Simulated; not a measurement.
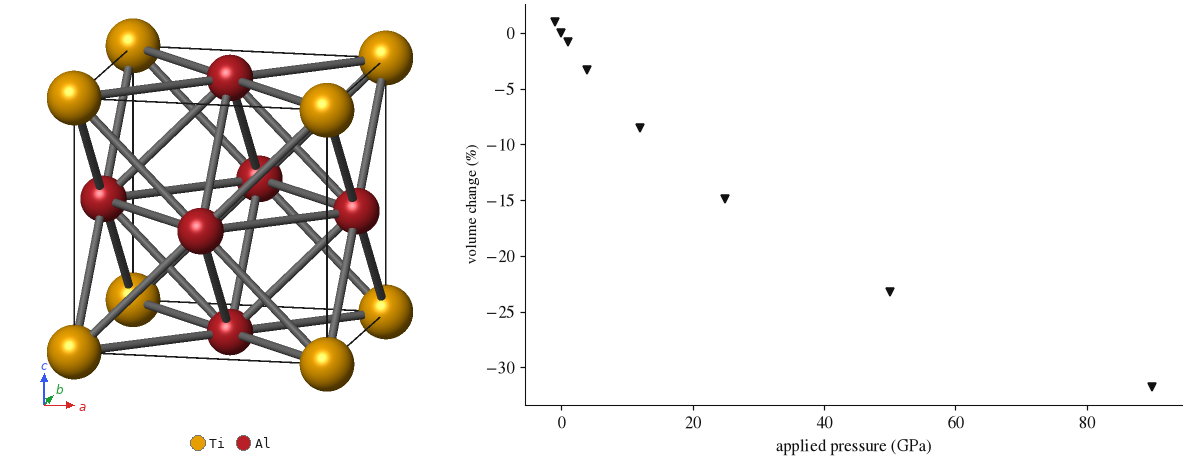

The plot gives the computed volume change against applied pressure for TiAl₃, space group Pm-3m (No. 221). The conventional cell is drawn beside the plot.

The given structure:
```
Ti Al
1.0
     3.94830    0.00000    0.00000
     0.00000    3.94830    0.00000
     0.00000    0.00000    3.94830
Ti Al
1 3
Direct
  0.00000 0.00000 0.00000
  0.50000 0.50000 0.00000
  0.50000 0.00000 0.50000
  0.00000 0.50000 0.50000
```

How it was computed, with an electronic-structure code: volume, enthalpy and cell of a crystal along a series of hydrostatic pressures at zero temperature, keeping its symmetry; changes are against the given cell; the k mesh follows the cell and the gap; plane waves with PAW datasets, Γ-centred k mesh; energies extrapolated to zero smearing. Level: PBEsol, no spin polarisation.

- wave cutoff: 420 eV
- occupations: Gaussian
- k mesh at zero pressure: 10×10×10
- smearing width at zero pressure: 0.1 eV

From this curve and the settings, what does the calculation give for the change of a and enthalpy change at the same points?

The change of a falls from 0.33 % at applied pressure −1 GPa to −11.96 % at 90 GPa. The enthalpy change rises from −0.10 eV/atom at applied pressure −1 GPa to 6.91 eV/atom at 90 GPa.

| applied pressure (GPa) | change of a (%) | enthalpy change (eV/atom) |
| --- | --- | --- |
| −1 | 0.33 | −0.10 |
| 0 | 0.00 | 0.00 |
| 1 | −0.28 | 0.10 |
| 4 | −1.12 | 0.38 |
| 12 | −2.93 | 1.10 |
| 25 | −5.25 | 2.20 |
| 50 | −8.45 | 4.13 |
| 90 | −11.96 | 6.91 |

Caveats: far from the equilibrium volume.

Run times: 8 timed runs behind this (inputs of 4 atoms) needed 7.2 to 19 s of wall time each (median 10 s), on one thread of Arm Neoverse V2 or Intel Xeon 6975P-C (Granite Rapids). Of these: PBEsol cell relaxation, 7.2 s. Launch command: `dft run input.yaml --threads 1 --pin off --max-ram 2560MiB --backend cpu --events-out ev --progress --plain --runs-dir out`. The hosts were shared, and the program was a development build.
